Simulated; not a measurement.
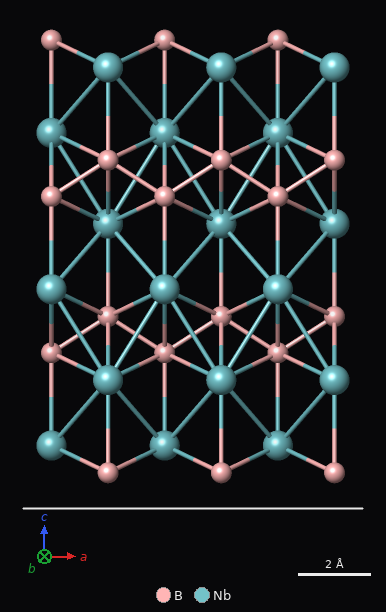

Reference structure: a (0 1 0) slab of NbB as cut from the relaxed bulk. Style: ball-and-stick. Shown: the 3 × 2 repeat of the cell, outlined in the plane, without the vacuum, along the b axis.

Level of theory: DFT PBE, scalar-relativistic, plane waves, PAW. (plane-wave cutoff 420 eV; occupations gaussian; smearing width 0.1 eV; no spin polarisation) The k-mesh is chosen for each cell (11×11×8, 11×11×1).

The variant: The atoms of the slab are relaxed at the bulk's in-plane cell.

Question: What is the effect?

Answer: The surface energy (mean of the two faces) falls from 3.92 to 3.26 J/m². The top spacing, between the B and Nb planes, goes from 0.76 to 0.40 Å (−47.1 %), the bottom one (B to Nb) from 0.76 to 0.40 Å (−47.1 %). The work function of the top face goes from 5.16 to 4.87 eV. The cell doesn't change. The largest moves relative to the layer's centre, 0.28 Å, are those of B atoms. Largest moves by element: B 0.28 Å, Nb 0.08 Å. Among the bonded contacts that change: B–Nb 2.597 → 2.350 to 2.633 Å, B–Nb 2.414 → 2.325 to 2.411 Å, Nb–Nb 2.934 → 2.927 to 3.005 Å, B–Nb 2.430 → 2.418 to 2.468 Å.

The changed structure in the same view:

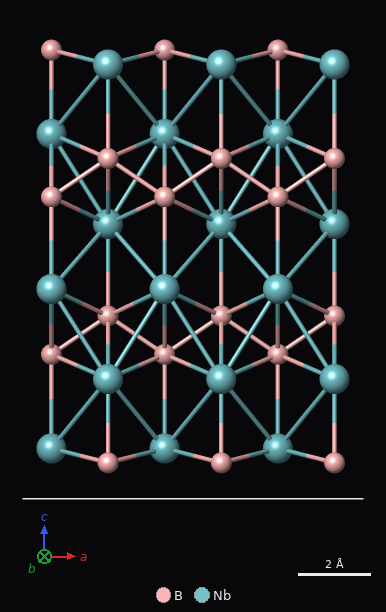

Wall-clock times, where recorded: PBE single point (2 runs, 4 to 12 atoms), 9.6 to 26 s each; PBE relaxation (12 atoms), 2.9 min. They ran on one thread (processor not recorded). Each time covers all that its run computed. The program was a development build.
